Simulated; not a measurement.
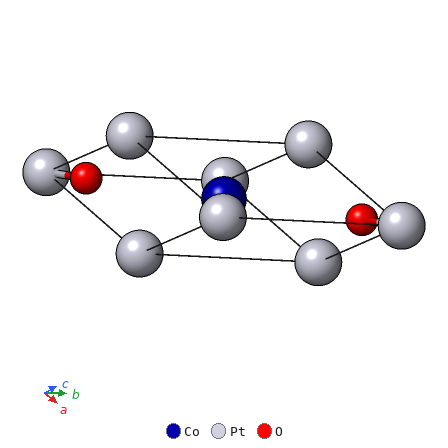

System: CoPtO₂, space group R-3m (No. 166). The picture shows the cell.

Structure:
```
CELL_PARAMETERS angstrom
1.42886 0.82495 5.96662
-1.42886 0.82495 5.96662
0.00000 -1.64991 5.96662
ATOMIC_POSITIONS crystal
Co 0.50000 0.50000 0.50000
Pt 0.00000 0.00000 0.00000
O 0.88803 0.88803 0.88803
O 0.11197 0.11197 0.11197
```

Method: all atoms of one element of a crystal moved along a line, all else fixed, by plane-wave density functional theory with PAW datasets, free energies less that of the undisturbed cell; scalar-relativistic. Level: PBE+U, no spin polarisation.

| setting | value |
| --- | --- |
| wave cutoff | 420 eV |
| k mesh | 18×18×18 |
| occupations | Gaussian |
| smearing width | 0.15 eV |
| k shift | (0, 0, 0) (mesh steps) |
| start | relaxed |
| moved element | Co |
| direction | (−0.7448, −0.43, 0.5103) (Cartesian unit vector) |

Predict the energy change against displacement. The displacement takes the values −0.20, −0.10, 0.00, 0.15 Å.

The energy rises on both sides of the starting structure, which is therefore the lowest of these points. The energy change is 0.5758 eV/cell at displacement −0.20 Å and 0.3177 eV/cell at 0.15 Å; the lowest computed point is at displacement 0.00 Å (0.0000 eV/cell), and no other minimum shows among the points.

```csv
displacement (Å),energy change (eV/cell)
-0.20,0.5758
-0.10,0.1393
0.00,0.0000
0.15,0.3177
```

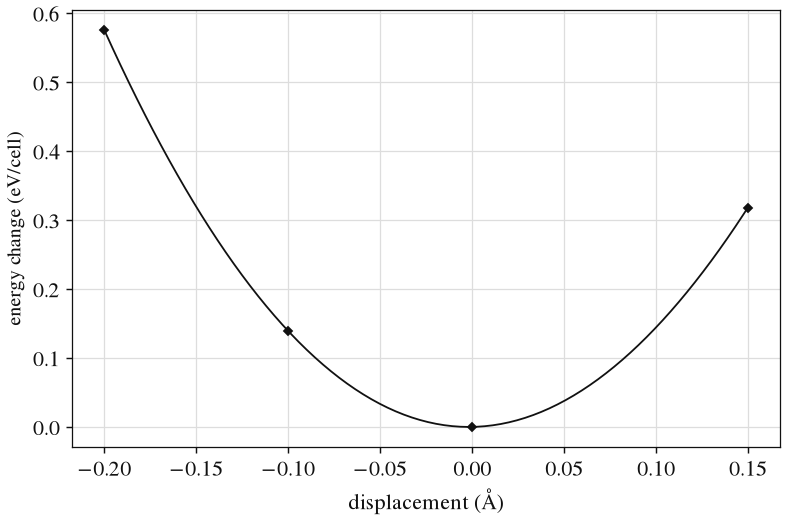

Caveats: bands overlap; no spin polarisation, a magnetic state may lie lower.

Cost: 4 of the runs behind this (PBE+U single point; inputs of 4 atoms) took 44 s to 3.3 min of wall time each, on one thread of Intel Xeon 6975P-C (Granite Rapids). Launch command: `dft run input.yaml --threads 1 --pin off --max-ram 2560MiB --backend cpu --events-out ev --progress --plain --runs-dir out`. The hosts were shared with other jobs. The program was a development build.
